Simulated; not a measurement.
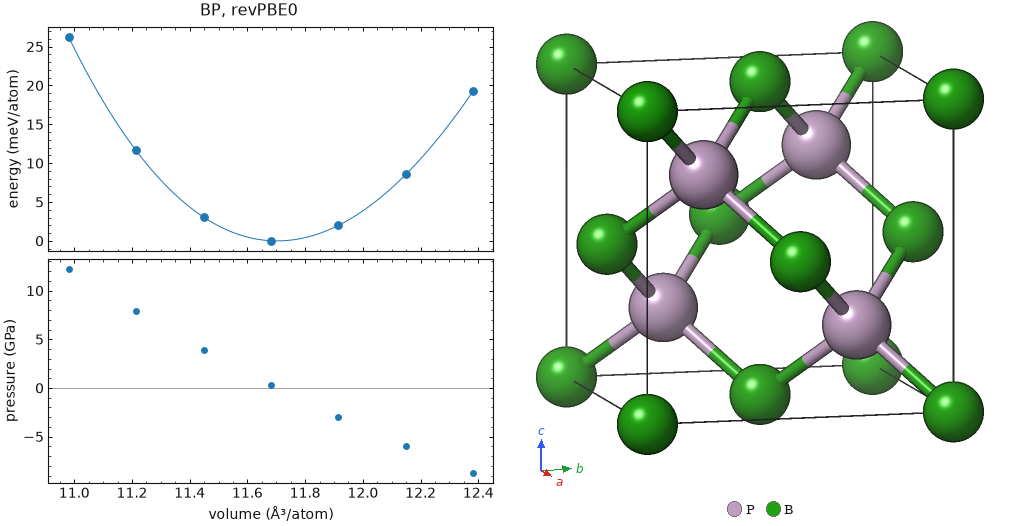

Figure. Energy and pressure against volume for BP, space group F-43m (No. 216). The conventional cell is drawn beside the plot.

A third-order Birch–Murnaghan fit gives V0 = 11.70 Å³/atom, B0 = 171 GPa and B′ = 3.6. The energy is 26.23 meV/atom at volume 10.98 Å³/atom and 19.28 meV/atom at 12.38 Å³/atom; the lowest computed point is at volume 11.68 Å³/atom (0.01 meV/atom). The pressure falls from 12.25 GPa at volume 10.98 Å³/atom to −8.70 GPa at 12.38 Å³/atom, and changes sign near 11.70 Å³/atom.

Computed with an electronic-structure code: plane-wave DFT, no spin polarisation; energies at scaled volumes of the given cell, shape and fractions fixed, counted from the fit's minimum, third-order Birch-Murnaghan fit. Level: revPBE0.

| setting | value |
| --- | --- |
| k mesh | 5×5×5 |
| occupations | Fermi–Dirac |
| smearing width | 0.05 eV |
| potentials | built-in PAW |
| wave cutoff | 420 eV |
| density cutoff | 1680 eV |

Cell as given: a = 3.209 Å, b = 3.209 Å, c = 3.209 Å, α = 60.00°, β = 60.00°, γ = 60.00°; 2 atoms.

Limits of the calculation: coarse k mesh; the functional was run on potentials made for another functional.

Timing: the revPBE0 equation of state behind this (2 atoms in its input) needed 24 s (wall time) on 2 threads of Arm Neoverse V2. The host was shared, and the program was a development build.
